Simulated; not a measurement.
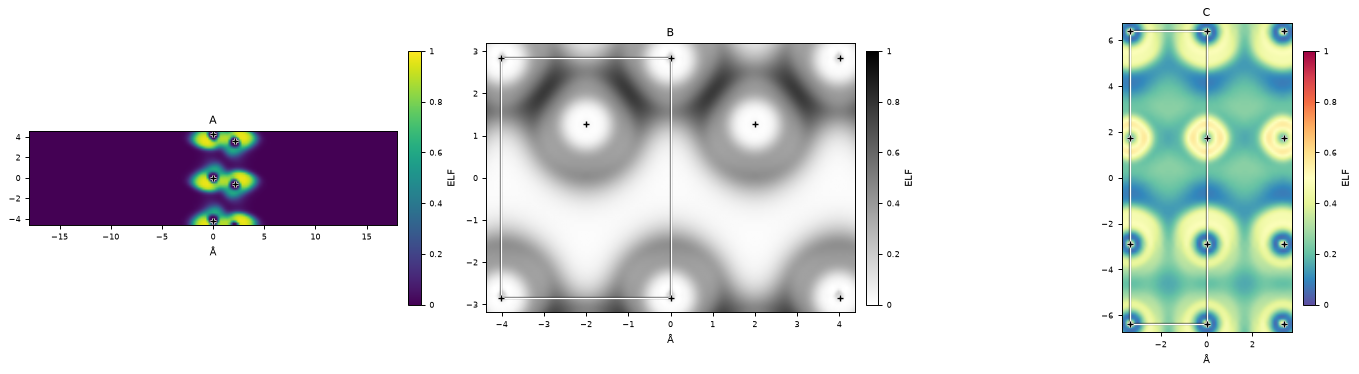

The electron localisation function of 3 systems, each on a plane through atoms (crosses mark nuclei in the plane).

The calculation used DFT PBEsol, scalar-relativistic, plane waves, PAW.

System 1: Ge, the (100) plane of the conventional cell. Space group Imma; not relaxed (largest force 1.6 eV/Å).

```yaml
crystal:
  lattice:
    - [0.00000, -2.83788, -2.83788]
    - [0.00000, 2.83788, -2.83788]
    - [5.67576, 0.00000, 0.00000]
  atoms:
    - { symbol: Ge, position: [0.50000, 0.25000, 0.13821] }
    - { symbol: Ge, position: [0.00000, 0.75000, 0.63821] }
    - { symbol: Ge, position: [0.50000, 0.75000, 0.86179] }
    - { symbol: Ge, position: [0.00000, 0.25000, 0.36179] }
```

System 2: P, the (100) plane of the conventional cell. Space group Pmna; a structure from a database of computed crystals, not necessarily the ambient phase; changed on purpose from its base cell (uniaxial strain along c, a, b and atoms relaxed: -4.5 %).

System 3: Bi2Pd, the (100) plane of the conventional cell. Space group I4/mmm.

Question: Match each panel to its system.

Answer: Panel A is system 2, P: the plane holds P. P–P (2.23 Å): the ELF peaks at about 0.90 between the atoms, as expected for a shared electron pair. Panel B is system 1, Ge: the plane holds Ge. Ge–Ge (2.55 Å): the ELF peaks at about 0.75 between the atoms. Panel C is system 3, Bi2Pd: the plane holds Bi and Pd. Bi–Bi (3.36 Å): the ELF is about 0.25 at the midpoint; no localised pair shows between them.

Wall times: PBEsol single point (2 atoms), 23 s on 2 threads; PBEsol cell relaxation (2 runs, 3 to 4 atoms), 72 s to 4 min each on one thread. They ran on various Arm Neoverse and Intel Xeon processors. Launch command of the longest: `dft run input.yaml --threads 1 --pin off --max-ram 4096MiB --backend cpu --events-out ev --progress --plain --runs-dir out`. The times give a sense of scale, and aren't a controlled comparison. The hosts were shared with other jobs. The program was a development build.
